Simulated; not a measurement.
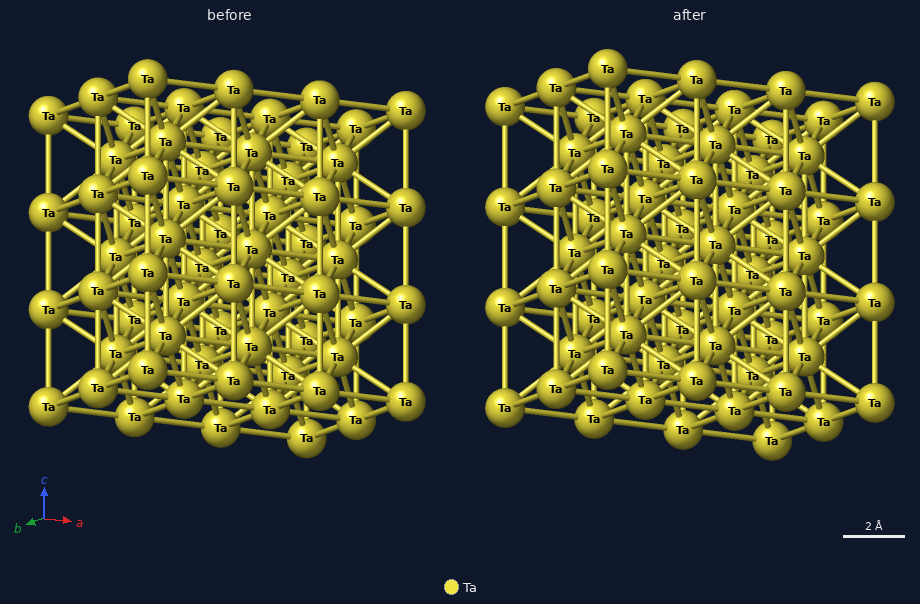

Left: a symmetric starting cell of Ta. Right: the same structure after one change, at the same scale. A ball-and-stick model of the conventional cell (2 times the calculation's cell), repeated 3 × 2 × 3 with one cell outlined, seen from a free direction. Lengths and directions refer to the drawn axes.

Computed with DFT PBE, scalar-relativistic, plane waves, PAW. (plane-wave cutoff 420 eV; k-point mesh 18 × 18 × 18; occupations gaussian; smearing width 0.1 eV; no spin polarisation)

What was changed?

All lengths are scaled by +3.5 % (volume +10.9 %), the atoms keeping their fractional coordinates. No relaxation follows. The starting cell wasn't computed here and needn't be at equilibrium, so the pressure needn't be due to the change alone.

What does the change do?

Near-neighbour distances before and after: Ta–Ta 3.303 → 3.419 Å, Ta–Ta 2.860 → 2.961 Å. The space group stays Im-3m (No. 229). The pressure is −14.6 GPa (not all of it need come from the change, since the unchanged cell can be under pressure at this level too). All forces vanish by symmetry.

Run time: the PBE single point behind this needed 2.7 s of wall time on one thread (processor not recorded). Command: `dft run input.yaml --threads 1 --pin off --max-ram 1331MiB --backend cpu --events-out ev --progress --plain --runs-dir out`. The program was a development build.
